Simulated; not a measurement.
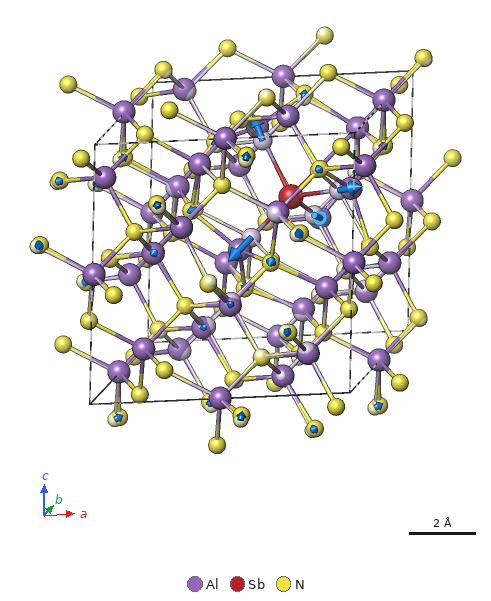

A relaxation of a defect cell of composition Al24SbN23. The starting structure is drawn faded, the final one solid; blue arrows show the displacements, magnified 2 times.

A ball-and-stick model of the cell of the calculation (origin shifted), seen slightly off an axis.

Case: Sb on a N site (b), charge +0, atoms relaxed at the host's cell.

The calculation used DFT PBE, scalar-relativistic, plane waves, PAW. (plane-wave cutoff 420 eV; k-point mesh 2 × 2 × 2; occupations gaussian; smearing width 0.01 eV; mesh shifted by (0.5, 0.5, 0.5); no spin polarisation; atoms relaxed in a fixed cell; force threshold 0.025 eV/Å; at most 45 steps)

Question: Atoms of which element are displaced furthest, and by how much?

Answer: Aluminium: up to 0.55 Å, against 0.16 Å for nitrogen.

Question: What happened in the run?

Answer: The largest move is that of an Al atom, 0.55 Å along [−1 −1 −1]. By element the largest moves are Al 0.55 Å, N 0.16 Å, Sb 0.07 Å. The cell stays as it was. Among the contacts that change: Al–Sb 1.915 → 2.395 Å, Al–Sb 1.902 → 2.373 Å, Al–N 1.902 → 1.854 Å, Al–N 1.915 → 1.870 Å. Among the angles between lasting bonds that change: Al–N–Al 108.2° → 93.6°, Al–N–Al 110.7° → 97.8°, Sb–Al–N 110.7° → 97.8°. After 6 geometry steps the energy has fallen by 14.105 eV per cell of the calculation. The largest force component goes from 18 to 0.013 eV/Å. The run took 48 s on 4 threads of AMD EPYC 7B13 (Zen 3) (shared host), peak memory 1.1 GiB.

Limits of the set-up: the periodic images lie only 8.0 Å apart, so the values are limited by the cell's size.
